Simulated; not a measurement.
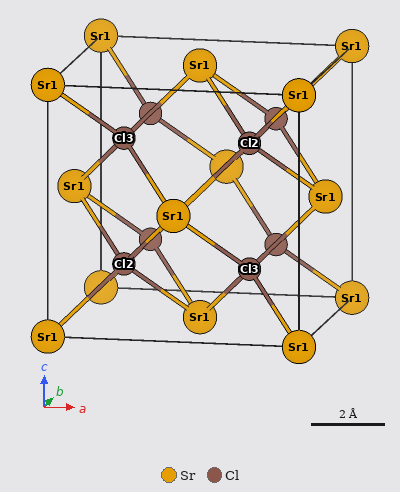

Fig. 1: The structure as given in the input (ball-and-stick view of the cell 4 times as large as that of the calculation, set on its symmetry axes, seen slightly off an axis; atoms are numbered from 1 in the order of the input). An atom can appear more than once, as a periodic image.

Run report: SrCl₂, single-point calculation

System: SrCl₂ (Fm-3m, 3 atoms in the cell).
Method: DFT r2SCAN, scalar-relativistic, plane waves, PAW, no spin polarisation.

The structure derives from an entry of the Crystallography Open Database. It belongs to a series of runs on one base structure; here: volume × 1.03. Figures and captions count atoms from 1; the log counts them from 0 in places.

**Log**
```
Engine: dft, aarch64-unknown-linux-gnu
Pseudopotentials: kind: paw
Pseudopotential: Sr, paw, valence charge 10, recommended cutoff 500 eV (meta_gga), Sr.paw
Pseudopotential: Cl, paw, valence charge 7, recommended cutoff 500 eV (meta_gga), Cl.paw
Functional definition: r2SCAN
  parameter k0 = 0.174
  parameter k1 = 0.065
  parameter a1 = 4.9479
  exchange = r2scan_x(k0 = k0, k1 = k1, a1 = a1)
  correlation = r2scan_c
Crystal: 3 atoms, lattice volume = 88.130 Å³
Basis set: ecut = 500 eV, 2229 PW (Γ), exchange–correlation on 160×160×160 points (64 copies of the dense FFT grid, shifted against one another)
Bands: 16, of which v1, the nominal top of the filled ones, is band 12 counted from 1 (11 counted from 0)
Symmetry: 48 space group operations
Space group: Fm-3m (ITA 225), of the structure as read, at distance tolerance 4.5e-5 Å
k-points: 16 of 216
Non-local potential: Sr, projectors of the file, l = 0: 3, l = 1: 2, l = 2: 2
Non-local potential: Cl, projectors of the file, l = 0: 2, l = 1: 2, l = 2: 2
PAW form: soft (Blöchl's): semilocal exchange-correlation on the pseudo side does not see the compensation charge
PAW frozen core: Sr, regenerated for the run's functional (the file was generated under x = pbe(κ = 0.804, μ = 0.2195149727645171), c = pbe(β = 0.06672455060314922))
PAW frozen core: Cl, regenerated for the run's functional (the file was generated under x = pbe(κ = 0.804, μ = 0.2195149727645171), c = pbe(β = 0.06672455060314922))
PAW one-centre angular grid: Sr, 302 points (default); XC on 160 Gauss nodes
PAW one-centre angular grid: Cl, 302 points (default); XC on 160 Gauss nodes
Initial density: superposition of atomic densities (neutral atoms: chi_scale 0, normalization atom), corrected by the library's trained network
Initial wavefunctions: pseudopotential atomic-orbital guess
Functional: x = r2scan, c = r2scan; τ floored in thin density (d = 2e-4 eV/Å³)
SCF iter   1: F=—  HF=-5730.664249 eV  |F-HF|=—  |Δ(HF+E_count)|=         —  Δρ=3.94e-3  dr2=8.09e-3  dr2_τ=6.81e-3  ethr=1.77e-3  ⟨swp⟩=9.6  Hψ=1894  notcnv=0
preconditioner: auto → none  [insulator: Δε(μ)=5.864 eV  Ē_g=14.869 eV  σ=0.020 eV  W_gap=1.00  n_scr=14 (ndim 8)  ℏωp=18.6 eV  f_vac=0.095  D(μ)=0.00/eV (n_scr^D=0)  ε∞_Penn≈2.6]
SCF iter   2: F=—  HF=-5730.707029 eV  |F-HF|=—  |Δ(HF+E_count)|=   4.28e-2  Δρ=1.91e-3  dr2=1.60e-3  dr2_τ=1.65e-4  ethr=3.37e-5  ⟨swp⟩=3.0  Hψ=694  notcnv=0
SCF iter   3: F=—  HF=-5730.707300 eV  |F-HF|=—  |Δ(HF+E_count)|=   2.71e-4  Δρ=4.88e-4  dr2=1.65e-4  dr2_τ=3.84e-5  ethr=6.68e-6  ⟨swp⟩=2.9  Hψ=519  notcnv=0
SCF iter   4: F=—  HF=-5730.707275 eV  |F-HF|=—  |Δ(HF+E_count)|=   2.52e-5  Δρ=6.58e-5  dr2=1.88e-6  dr2_τ=9.51e-7  ethr=6.87e-7  ⟨swp⟩=2.0  Hψ=356  notcnv=0
SCF iter   5: F=—  HF=-5730.707277 eV  |F-HF|=—  |Δ(HF+E_count)|=   2.09e-6  Δρ=1.68e-5  dr2=1.22e-7  dr2_τ=1.76e-8  ethr=7.85e-9  ⟨swp⟩=2.0  Hψ=448  notcnv=0
SCF iter   6: F=-5730.707277 eV  HF=-5730.707277 eV  |F-HF|=2.00e-9  |Δ(HF+E_count)|=   4.58e-8  Δρ=2.19e-6  dr2=4.12e-9  dr2_τ=4.08e-9  ethr=4.17e-10  ⟨swp⟩=11.2  Hψ=2082  notcnv=0
SCF 1 converged in 6 iterations: F = -5730.707277 eV  dr2 = 4.12e-9
  greatest PAW one-centre occupation: 0.988 electrons in one spin orbital (limit 2), on the Sr atom at site 0 (counted from 0), in its partial waves of l = 0
SCF converged after 6 iterations
Free energy (F): -5730.707277 eV
Harris-Foulkes:  -5730.707277 eV  (|F-HF|=2.00e-9)
Internal energy: -5730.707277 eV  (E = F + TS)
E sigma→0 (E₀):  -5730.707277 eV
Fermi energy:    5.291370 eV
--- Per-component energies (eV) ---
  E_band       = -170.858817
  E_kinetic    = 566.911858
  E_local      = -1202.302225  (includes V_loc(G=0)·N_el)
  E_nonlocal   = 257.648859
  E_hartree    = 331.973887
  E_xc         = -372.832151
  E_vxc        = -448.420073  (∫ρ·V_xc dr)
  E_paw        = -4048.756691  (= ΣΔE_a)
  E_vpaw       = -32.293559  (= ΣTr[D̂ρ^β])
  E_aug_tail   = 0.000073  (compensation charges beyond the density's cutoff)
  E_vtau       = 23.648561  (kinetic-family band-sum trace: ∫τ·v_τ [+ j·A + Jᵃ·Aᵃ] dr)
  E_ewald      = -1262.932037
  E_core_change = -0.418850  (= ΣΔE_core)
  E_smearing   = -0.000000  (= −TS)
  E_closure    = 0.000000  (closes the sum)
  Σ components = -5730.707277   (vs F -5730.707277, Δ=0.00e0)
--- Forces (eV/Å), atoms counted from 1 ---
  atom   1  Sr    -0.00000000    -0.00000000     0.00000000
  atom   2  Cl     0.00000000    -0.00000000     0.00000000
  atom   3  Cl     0.00000000     0.00000000     0.00000000
  max |Σ_I F_I| component: 8.67e-19 eV/Å
--- Stress (GPa, compression-positive) ---
       -1.044236       0.000000       0.000000
        0.000000      -1.044236       0.000000
       -0.000000       0.000000      -1.044236
  P = ⅓ Tr σ = -1.0442 GPa (-10.442 kbar)
--- Band table (eV; the first three rows and the last of 16) ---
  k-point 0: bands = ["-31.5814", "-12.9387", "-12.9387", "-12.9387", "-11.3834", "-10.5835", "0.3599", "0.3599", "0.3599", "2.0470", "2.0470", "2.0470", "8.2049", "9.0848", "9.0848", "11.8632"]
  k-point 1: bands = ["-31.5807", "-13.0182", "-12.9416", "-12.9416", "-11.2450", "-10.6364", "0.4562", "0.4562", "0.5282", "1.7640", "1.9087", "1.9087", "8.7674", "9.2717", "9.2717", "10.9412"]
  k-point 2: bands = ["-31.5794", "-13.1454", "-12.9474", "-12.9474", "-11.0413", "-10.6938", "0.7022", "0.7022", "0.8505", "1.2792", "1.5943", "1.5943", "9.5662", "9.5662", "9.6530", "10.9827"]
  k-point 15: bands = ["-31.5778", "-13.1901", "-13.0452", "-12.9665", "-10.8149", "-10.7249", "-0.0886", "0.3478", "0.8691", "1.5907", "2.0701", "2.3100", "8.8175", "10.1365", "10.1859", "10.4295"]
```

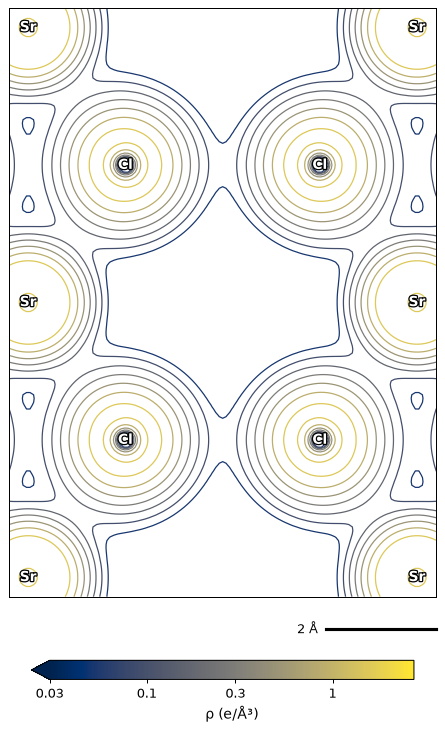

Fig. 2: Valence pseudo-density on the (011) plane of the conventional cell. The section cuts through Sr and Cl sites. Sr–Cl (3.06 Å): the density is about 0.13 e/Å³ at the midpoint. Away from the nuclei the density in this plane falls to 0.002 e/Å³ at its lowest. The plotted fields are those of the smooth pseudo-waves, so they aren't physical inside the PAW spheres.

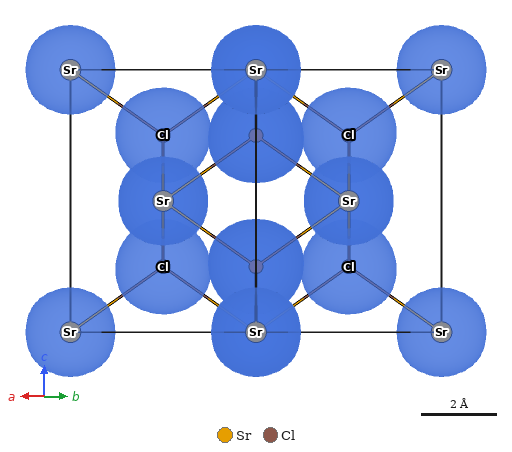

Fig. 3: Isosurface of the valence electron density at 0.2 e/Å³ (blue), seen along [110]. Sticks mark near contacts. The outline is the cell set on symmetry axes. At this value the density breaks into separate islands; it holds about 85 % of the electrons treated as valence (semicore included). It is pinched off along the Sr–Cl (3.06 Å) contacts. On the grid the lowest density along these lines, outside the cores, is 0.12 e/Å³ (Sr–Cl, 3.06 Å).

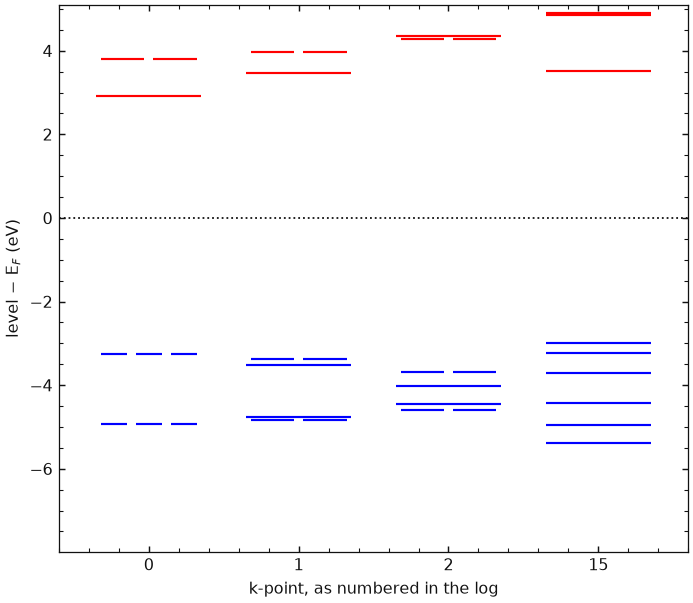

Fig. 4: Kohn–Sham levels near the Fermi level (dotted) at the few k-points that the log prints; levels within 0.02 eV of each other stand side by side. Among these points the highest filled and lowest empty levels are 5.89 eV apart; the gap on the full mesh, 5.83 eV, has an edge at a point that isn't printed.

This output came from the following input.

**Input file**
```yaml
crystal:
  lattice:
    - [0.0, 3.5320895749, 3.5320895749]
    - [3.5320895749, 0.0, 3.5320895749]
    - [3.5320895749, 3.5320895749, 0.0]
  atoms:
    - { symbol: Sr, position: [0.0, 0.0, 0.0] }
    - { symbol: Cl, position: [0.25, 0.25, 0.25] }
    - { symbol: Cl, position: [0.75, 0.75, 0.75] }
basis:
  ecutwfc: 500
kpoints:
  mp_grid: { grid: [6, 6, 6] }
hamiltonian:
  xc: r2scan
scf:
  occupations: { method: gaussian, width: 0.02 }
output:
  forces: true
  stress: true
  eigenvalues: true
  write_density: true
  write_potential: true
  elf: true
  volumetric_format: npy
```

Run as:
```bash
dft run input.yaml --threads 1 --pin off --max-ram 2560MiB --backend cpu --events-out ev --progress --plain --runs-dir out
```

**Summary**

- outcome: converged
- space group (tolerance 0.01 Å): Fm-3m (225)
- electrons treated: 24
- free energy: −5730.7073 eV
- Fermi energy: 5.291 eV
- gap on the k-point mesh: 5.83 eV
- pressure: −1.04 GPa
- largest force (length of the vector): under 0.001 eV/Å
- hardware: 1 thread of Arm Neoverse V2, 24 GiB of memory available, shared host
- wall time: 4.4 s
- peak memory: 0.56 GiB
